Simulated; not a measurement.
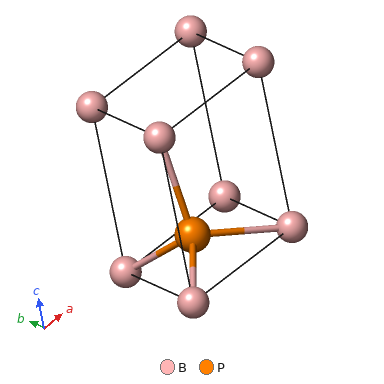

System: interstitial (added H) in BP. The picture shows the cell.

The given structure:
```
CELL_PARAMETERS angstrom
0.00000 2.27410 2.27410
2.27410 0.00000 2.27410
2.27410 2.27410 0.00000
ATOMIC_POSITIONS crystal
B 0.00000 0.00000 0.00000
P 0.25000 0.25000 0.25000
```

Method: charge states of a point defect in a periodic supercell, each relaxed, energies over the elements' standard states with the Fermi level at the host's valence band top, point-charge and potential alignment terms added, no band filling term, levels over that top; plane waves with PAW datasets; energies extrapolated to zero smearing. Level: PBE, allowed.

host atoms in supercell 32; wave cutoff 420 eV; k mesh 2×2×2; occupations Gaussian; smearing width 0.01 eV; k shift (0.5, 0.5, 0.5) (mesh steps); start displacement 0 Å; defect kind interstitial; added element H; defect place (0.75, 0.75, 0.75) (fraction of the host cell vector); host gap 1.249 eV; static dielectric xx yy zz (9.26, 9.26, 9.26).

What does the calculation give for the formation energy of each charge state against the Fermi level?

The stable charge changes at 0.87 eV (0/−1) above the valence band top. The lowest state is 0 at the valence band top, 0 at mid-gap and −1 at the conduction band bottom, 1.25 eV higher. With the Fermi level at mid-gap the formation energy is 2.9 eV against the elements' standard states.

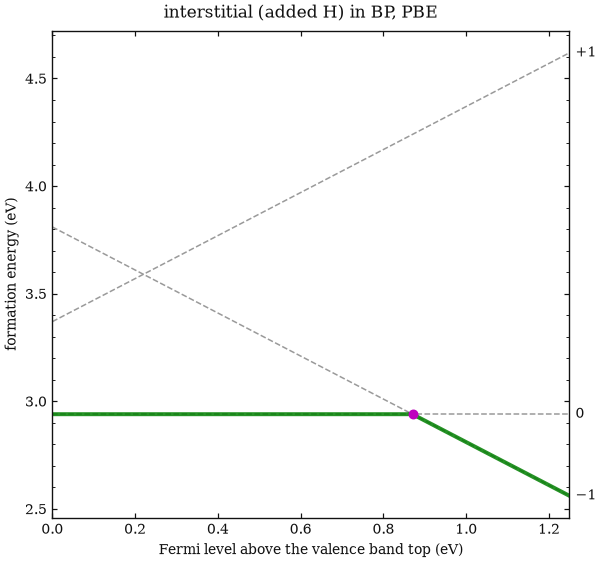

The thick line follows the lowest charge state; the axis spans the host's computed gap.

Limits of the calculation: a crossing between the sampled k points may be missed; charged cell in a neutralising background; coarse k mesh; potential alignment in doubt; small supercell; symmetry that the supercell leaves at the site kept.

Wall time of the runs: PBE single point (32 atoms), 1.7 s on 4 threads of Arm Neoverse V2; PBE relaxation (3 runs, 33 atoms), 7 to 17 s each on 4 threads (processor not recorded). Launch command: `dft run input.yaml --threads 4 --pin off --max-ram 6144MiB --backend cpu --events-out ev --progress --plain --runs-dir out`. The times give a sense of scale, and aren't a controlled comparison. Some machines were shared with other jobs. The program was a development build.
